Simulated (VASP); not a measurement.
System: LuBi₂O₄Cl, space group P4/mmm, 8 atoms in the cell. The cell is scaled at fixed shape and fractional positions. At 16.06 Å³/atom, a = 3.820 Å, c = 8.804 Å (tetragonal axes). Computed with VASP: PBEsol, VASP PAW PBE potentials, release 64 (Bi_d, Lu, Cl, O), no spin polarisation, no spin-orbit coupling, 6×6×4 k mesh, 520 eV cutoff.

At 16.06 Å³/atom the lowest conduction levels at the points plotted lie 1.09 eV (Γ), 1.64 eV (Z), 2.80 eV (X) and 3.46 eV (A) above the valence top at M.

Q: How does each level move from 15.42 Å³/atom to 16.70 Å³/atom?

A: Γ falls by 0.20 eV, Z falls by 0.30 eV, X falls by 0.20 eV and A falls by 0.21 eV. Straight lines against ln V have slopes of −2.5 eV at Γ, −3.7 eV at Z, −2.6 eV at X and −2.6 eV at A. The lowest is the one at Γ, over the whole range, so among these points the gap stays indirect.

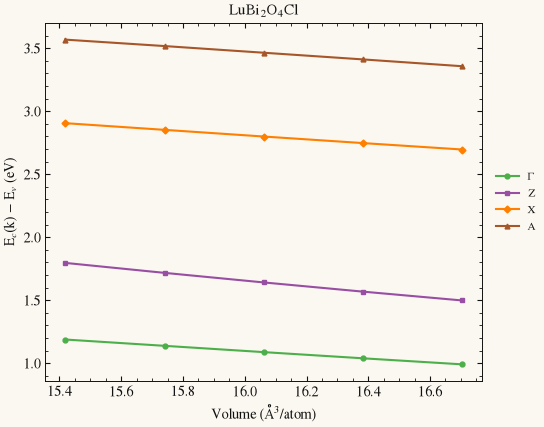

Lowest conduction level at each named k point, counted from the valence-band top at M.

| volume | Γ (eV) | Z (eV) | X (eV) | A (eV) |
| --- | --- | --- | --- | --- |
| 15.42 Å³/atom | 1.19 | 1.80 | 2.91 | 3.57 |
| 15.74 Å³/atom | 1.14 | 1.72 | 2.85 | 3.52 |
| 16.06 Å³/atom | 1.09 | 1.64 | 2.80 | 3.46 |
| 16.38 Å³/atom | 1.04 | 1.57 | 2.75 | 3.41 |
| 16.70 Å³/atom | 0.99 | 1.50 | 2.70 | 3.36 |

The PAW data sets were made with another functional. Spin-orbit coupling is left out, which matters for Bi and Lu. Semilocal functionals put the filled 4f levels of Lu too high.

Timing: 5 timed runs behind this (PBEsol equation of state; inputs of 8 atoms) took 43 to 57 s of wall time each (median 50 s), on 4 MPI ranks of Intel Xeon Platinum 8488C (Sapphire Rapids). Launch command: `mpirun -np 4 vasp_std > vasp.out`. The hosts were shared, so the times are rough.
